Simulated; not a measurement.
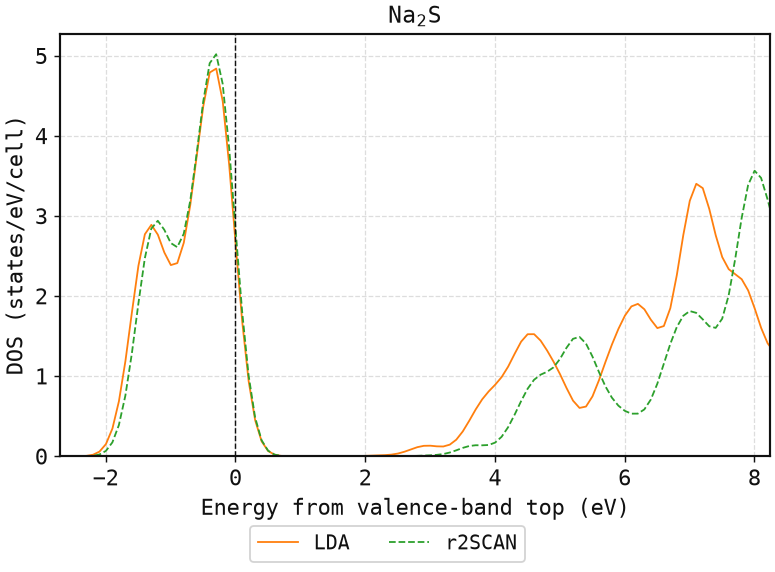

Total densities of states of antifluorite-type Na2S, space group Fm-3m, 3 atoms in the primitive cell (cubic a = 6.547 Å), by two methods on the same cell. The DOS curves are built from the levels of the k mesh with Gaussians 0.55 eV wide, which also blur the band edges; ripples of that width can come from the mesh. Each is counted from its own valence-band top.

Q: What changes from one method to the other?

A: LDA gives a gap of 2.24 eV and r2SCAN gives a gap of 3.03 eV.

Settings. LDA: built-in PAW, no spin polarisation, no spin-orbit coupling, 7×7×7 k mesh, 420 eV cutoff, Fermi-Dirac smearing of 0.05 eV. r2SCAN: built-in PAW, no spin polarisation, no spin-orbit coupling, 7×7×7 k mesh, 500 eV cutoff, Fermi-Dirac smearing of 0.05 eV.

Gaps are the smallest over all k points computed. The PAW data sets were made with another functional. LDA, GGA and most meta-GGA functionals understate gaps.

Wall-clock times with 3 atoms in the input: LDA band structure, 5.4 s on one thread of Intel Xeon at 2.3 GHz; r2SCAN band structure, 5.5 s on 2 threads of AMD EPYC 7R13 (Zen 3). The times give a sense of scale, and aren't a controlled comparison. The hosts were shared, so the times are rough. The program was a development build.
